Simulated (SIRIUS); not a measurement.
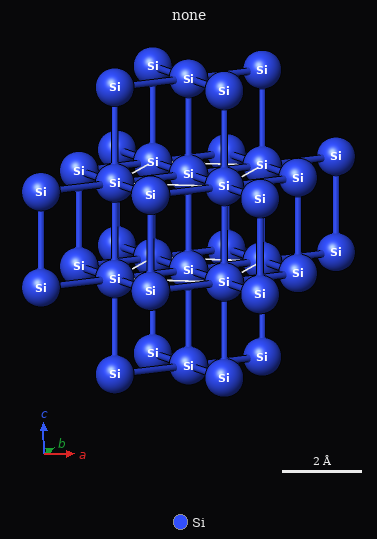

Solid Si (set up in P-1), relaxed (cell and atoms) with several dispersion corrections. The picture shows the result with none. Style: ball-and-stick. Shown: the conventional cell (2 times the calculation's cell), slightly off an axis. Lengths and directions refer to the drawn axes.

Computed with SIRIUS 7.10.0: revPBE, dojo-sr-pbe-0.4.1-standard. Settings: plane-wave cutoff 489.8 eV; k-point mesh 6 × 6 × 6; occupations fermi-dirac; smearing width 0.05 eV; optimiser BFGS; no spin polarisation.

| dispersion correction | volume (Å³/atom) | a (Å) | b (Å) | c (Å) |
| --- | --- | --- | --- | --- |
| none | 15.343 | 2.878 | 4.317 | 2.470 |
| D4 | ? | ? | ? | ? |
| D3(BJ) | 14.114 | 2.721 | 4.258 | 2.438 |
| D3 | 14.866 | 2.808 | 4.288 | 2.469 |

> Estimate the missing row from the others, and compare with the calculation.

With D4 the volume falls between D3(BJ) (14.114) and D3 (14.866). The calculation gives 14.229 Å³/atom (a = 2.731 Å, b = 4.268 Å, c = 2.443 Å). In order of volume: D3(BJ) < D4 < D3 < none; the spread is 8.7 %.

Whether another phase lies lower wasn't checked.

Wall-clock times: revPBE+D3(BJ) cell relaxation, 38 s; revPBE+D4 cell relaxation, 43 s; revPBE+D3 cell relaxation, 77 s; revPBE cell relaxation, 78 s. They ran on one thread of Arm Neoverse V2. This isn't a like-for-like benchmark. The hosts were shared, so the times are rough.
